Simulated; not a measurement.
BN: single-point calculation

BN (F-43m, 2 atoms in the cell), computed with DFT, PBE, plane waves, PAW, no spin polarisation.

The structure derives from an entry of the Crystallography Open Database. Some settings of this run were made unusual or wrong on purpose. Figures and captions count atoms from 1; the log counts them from 0 in places.

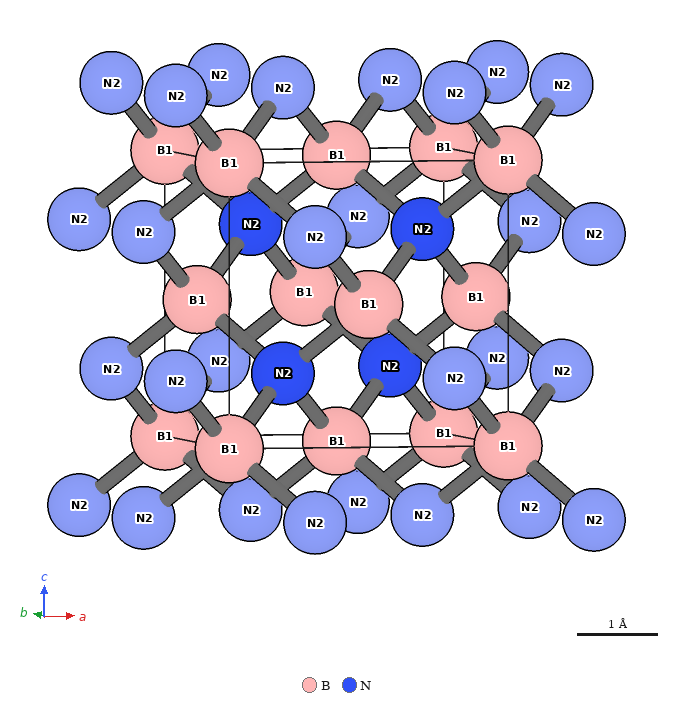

The structure as given in the input (ball-and-stick view of the cell 4 times as large as that of the calculation, set on its symmetry axes, seen at an oblique angle; neighbours outside the cell are drawn fainter; atoms are numbered from 1 in the order of the input). An atom can appear more than once, as a periodic image.

## What the run reported

```tsv
quantity	value
outcome	converged
space group (tolerance 0.01 Å)	F-43m (216)
electrons treated	8
free energy	−542.2750 eV
Fermi energy	11.180 eV
pressure	3.03 GPa
largest force (length of the vector)	under 0.001 eV/Å
hardware	4 threads of Arm Neoverse V1, 24 GiB of memory available, shared host
peak memory	0.24 GiB
```

## Notes

A setting was made wrong on purpose: fixed occupations whatever the gap (`scf.occupations`). It hardly changed the energy here: the run converged to that of the sound run within 1 meV per atom.

## Input
```yaml
crystal:
  lattice:
    - [0.0, 1.8074995743, 1.8074995743]
    - [1.8074995743, 0.0, 1.8074995743]
    - [1.8074995743, 1.8074995743, 0.0]
  atoms:
    - { symbol: B, position: [0.0, 0.0, 0.0] }
    - { symbol: "N", position: [0.75, 0.75, 0.75] }
basis:
  ecutwfc: 420
  ecutrho_ratio: 4
kpoints:
  mp_grid: { grid: [12, 12, 12] }
hamiltonian:
  xc: pbe
scf:
  occupations: { method: fixed }
  max_iter: 50
output:
  forces: true
  stress: true
```

Command:
```bash
dft run input.yaml --threads 4 --pin off --max-ram 8192MiB --backend cpu --events-out ev --progress --plain --runs-dir out
```

## What the program printed
```
Engine: dft, aarch64-unknown-linux-gnu
Pseudopotentials: kind: paw
Pseudopotential: B, paw, valence charge 3, recommended cutoff 420 eV (normal), B.paw
Pseudopotential: N, paw, valence charge 5, recommended cutoff 420 eV (normal), N.paw
Functional definition: PBE
  parameter kappa = 0.804
  parameter beta = 0.06672455060314922
  exchange = pbe_x(kappa = kappa, mu = beta*pi^2/3)
  correlation = pbe_c(beta = beta)
Crystal: 2 atoms, lattice volume = 11.810 Å³
Basis set: ecut = 420 eV, 259 PW (Γ), exchange–correlation on 36×36×36 points (8 copies of the dense FFT grid, shifted against one another)
Bands: 8, of which v1, the nominal top of the filled ones, is band 4 counted from 1 (3 counted from 0)
Symmetry: 24 space group operations
Space group: F-43m (ITA 216), of the structure as read, at distance tolerance 2.3e-5 Å
k-points: 72 of 1728 (time reversal used)
Non-local potential: B, projectors of the file, l = 0: 2, l = 1: 2, l = 2: 1
Non-local potential: N, projectors of the file, l = 0: 2, l = 1: 2, l = 2: 1
PAW form: soft (Blöchl's): semilocal exchange-correlation on the pseudo side does not see the compensation charge
PAW one-centre angular grid: B, 110 points (default); XC on 64 Gauss nodes
PAW one-centre angular grid: N, 110 points (default); XC on 64 Gauss nodes
Initial density: superposition of atomic densities (neutral atoms: chi_scale 0, normalization atom), corrected by the library's trained network
Initial wavefunctions: pseudopotential atomic-orbital guess
Functional: x = pbe(κ = 0.804, μ = 0.2195149727645171), c = pbe(β = 0.06672455060314922)
SCF iter   1: F=—  HF=-542.274798 eV  |F-HF|=—  |Δ(HF+E_count)|=         —  Δρ=1.55e-3  dr2=1.43e-4  ethr=1.77e-3  ⟨swp⟩=3.8  Hψ=3270  notcnv=0  defer=110
preconditioner: auto → none  [insulator: Δε(μ)=4.474 eV  Ē_g=20.012 eV  n_scr=0 (ndim 8)  ℏωp=30.6 eV  f_vac=0.000  ε∞_Penn≈3.3]
SCF iter   2: F=—  HF=-542.274920 eV  |F-HF|=—  |Δ(HF+E_count)|=   1.22e-4  Δρ=8.22e-4  dr2=2.22e-5  ethr=1.79e-6  ⟨swp⟩=2.1  Hψ=1570  notcnv=0  defer=131
SCF iter   3: F=—  HF=-542.274969 eV  |F-HF|=—  |Δ(HF+E_count)|=   4.87e-5  Δρ=3.59e-4  dr2=5.46e-6  ethr=2.78e-7  ⟨swp⟩=2.2  Hψ=836  notcnv=0  defer=60
iter 4 did not close the SCF: its close was put off for the readings that it lacked (scf_convergence_deferred on its scf_iter line)
SCF iter   4: F=-542.274983 eV  HF=-542.274983 eV  |F-HF|=1.72e-8  |Δ(HF+E_count)|=   1.43e-5  Δρ=2.20e-5  dr2=1.63e-8  ethr=6.83e-8  ⟨swp⟩=2.3  Hψ=833  notcnv=0  defer=91
iter 5 did not close the SCF: its close was put off for the readings that it lacked (scf_convergence_deferred on its scf_iter line)
SCF iter   5: F=-542.274983 eV  HF=-542.274983 eV  |F-HF|=3.55e-9  |Δ(HF+E_count)|=   1.91e-8  Δρ=6.93e-6  dr2=1.39e-9  ethr=2.03e-10  ⟨swp⟩=2.5  Hψ=800  notcnv=0  defer=91
SCF iter   6: F=-542.274983 eV  HF=-542.274983 eV  |F-HF|=5.34e-12  |Δ(HF+E_count)|=   3.97e-9  Δρ=6.41e-7  dr2=1.84e-11  ethr=1.74e-11  ⟨swp⟩=1.2  Hψ=1728  notcnv=0
SCF 1 converged in 6 iterations: F = -542.274983 eV  dr2 = 1.84e-11
  greatest PAW one-centre occupation: 0.787 electrons in one spin orbital (limit 2), on the N atom at site 1 (counted from 0), in its partial waves of l = 0
SCF converged after 6 iterations
Free energy (F): -542.274983 eV
Harris-Foulkes:  -542.274983 eV  (|F-HF|=5.34e-12)
Internal energy: -542.274983 eV  (E = F + TS)
E sigma→0 (E₀):  -542.274983 eV
Fermi energy:    11.179567 eV
--- Per-component energies (eV) ---
  E_band       = 26.443028
  E_kinetic    = 185.617335
  E_local      = -175.300680  (includes V_loc(G=0)·N_el)
  E_nonlocal   = 56.584375
  E_hartree    = 49.108401
  E_xc         = -93.447423
  E_vxc        = -116.231463  (∫ρ·V_xc dr)
  E_paw        = -206.452361  (= ΣΔE_a)
  E_vpaw       = -22.443453  (= ΣTr[D̂ρ^β])
  E_aug_tail   = 0.000103  (compensation charges beyond the density's cutoff)
  E_ewald      = -358.384734
  E_smearing   = -0.000000  (= −TS)
  E_closure    = 0.000000  (closes the sum)
  Σ components = -542.274983   (vs F -542.274983, Δ=0.00e0)
--- Forces (eV/Å), atoms counted from 1 ---
  atom   1  B     -0.00000000    -0.00000000     0.00000000
  atom   2  N      0.00000000     0.00000000     0.00000000
  max |Σ_I F_I| component: 5.37e-16 eV/Å
--- Stress (GPa, compression-positive) ---
        3.026033       0.000000       0.000000
        0.000000       3.026033       0.000000
       -0.000000       0.000000       3.026033
  P = ⅓ Tr σ = 3.0260 GPa (30.260 kbar)
```

Run times: of two timed runs behind this (inputs of 2 atoms), the shorter took 0.34 s of wall time and the longer 0.37 s, on 4 threads of Arm Neoverse V1. Among them: PBE single point, 0.37 s. The machines were shared with other jobs. The program was a development build.
